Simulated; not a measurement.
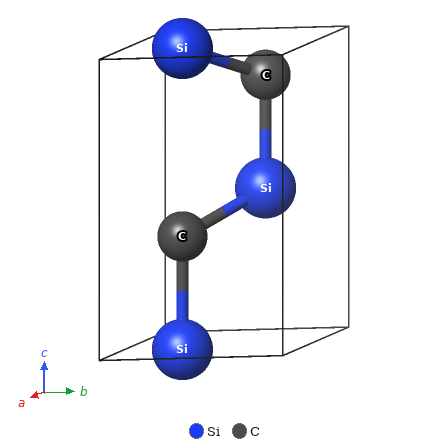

System: substitution (removed Si, added Hf) in SiC. The picture shows the cell.

Starting cell:
```xyz
4
Lattice="3.0919 0.0000 0.0000 -1.5460 2.6777 0.0000 0.0000 0.0000 5.0743" Properties=species:S:1:pos:R:3 pbc="T T T"
Si    0.0000    1.7851    2.5351
Si    1.5459    0.8926    5.0723
C     0.0000    1.7851    4.4420
C     1.5459    0.8926    1.9049
```

Method: charge states of a point defect in a periodic supercell, each relaxed, energies over the elements' standard states with the Fermi level at the host's valence band top, point-charge and potential alignment terms added, no band filling term, levels over that top; plane waves with PAW datasets; energies extrapolated to zero smearing. Level: PBE, allowed.

host atoms in supercell 48; wave cutoff 420 eV; k mesh 2×2×2; occupations Gaussian; smearing width 0.01 eV; k shift (0.5, 0.5, 0.5) (mesh steps); start displacement 0 Å; defect kind substitution; removed element Si; added element Hf; defect place (0.3333, 0.6667, 0.4996) (fraction of the host cell vector); host gap 2.307 eV; static dielectric xx yy zz (10.21, 10.21, 11.38).

Predict the formation energy of each charge state against the Fermi level.

Of the charges run, 0 is the lowest at every Fermi level in the gap, so no transition level between them lies inside it. Of the charges run, the lowest is 0 at the valence band top, 0 at mid-gap and 0 at the conduction band bottom, 2.31 eV higher. With the Fermi level at mid-gap the formation energy is 1.7 eV against the elements' standard states.

| charge | formation energy with the Fermi level at the valence band top (eV) |
| --- | --- |
| +1 | 2.11 |
| 0 | 1.68 |
| −1 | 4.25 |

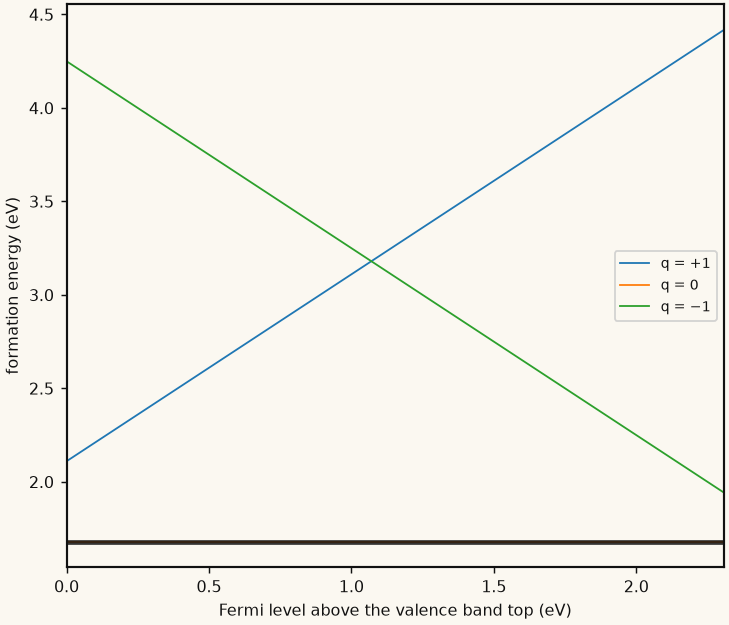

The thick line follows the lowest charge state; the axis spans the host's computed gap.

Caveats: a crossing between the sampled k points may be missed; bands overlap; charged cell in a neutralising background; coarse k mesh; narrow smearing for a metal; potential alignment in doubt; small supercell; starting moments lost; symmetry that the supercell leaves at the site kept.

Wall-clock times with 48 atoms in the input: PBE single point, 2.6 s on 4 threads of AMD EPYC 9R14 (Zen 4); PBE relaxation (3 runs), 25 to 40 s each on 4 threads (processor not recorded). Launch command: `dft run input.yaml --threads 4 --pin off --max-ram 6144MiB --backend cpu --events-out ev --progress --plain --runs-dir out`. This isn't a like-for-like benchmark. Some machines were shared, and the program was a development build.
